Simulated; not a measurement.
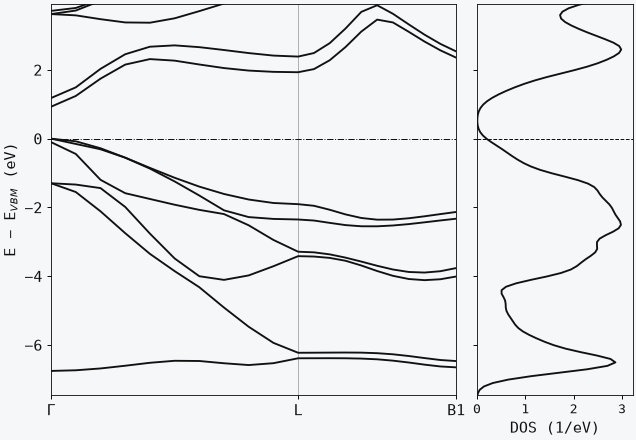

Band structure and density of states. Energies are counted from the top of the valence band. The DOS curve is built from the levels of the k mesh with Gaussians 0.55 eV wide, which also blur the band edges; ripples of that width can come from the mesh.

System: Ga$_{2}$AsP, space group R3m, 4 atoms in the primitive cell; a = 3.930 Å, c = 19.252 Å (hexagonal axes).

PBEsol, all-electron LAPW, no spin polarisation, no spin-orbit coupling, 8×8×8 k mesh.

Read off the fundamental gap and say whether it is direct.

The material is gapped. The gap along this path is 0.93 eV and direct: both edges lie at Γ.

How many bands meet at the valence-band top?

Two bands meet at the valence-band top at Γ: it is doubly degenerate (spin aside). The next level lies only 0.10 eV lower.

What are the direct gaps at Γ, B1 and L?

The direct gaps are 0.93 eV at Γ, 4.49 eV at B1 and 3.84 eV at L.

Spin-orbit coupling is left out, which matters for As. LDA, GGA and most meta-GGA functionals understate gaps. The cell comes from a database of computed structures, and whether it is the stable form of this composition wasn't checked. In reduced coordinates of the cell that was run, L is (0.5, 0, 0) and B1 is (0.5, 0.188, −0.188).

Time and hardware: the PBEsol band structure behind this (4 atoms in its input) took 62 s (wall time) on 2 threads of Intel Xeon Platinum 8259CL (Skylake/Cascade Lake), with a peak memory of 0.71 GiB. The command was `dft run input.yaml --threads 2 --pin off --max-ram 6144MiB --backend cpu --events-out ev --progress --plain --runs-dir out`. The host was shared, and the program was a development build.
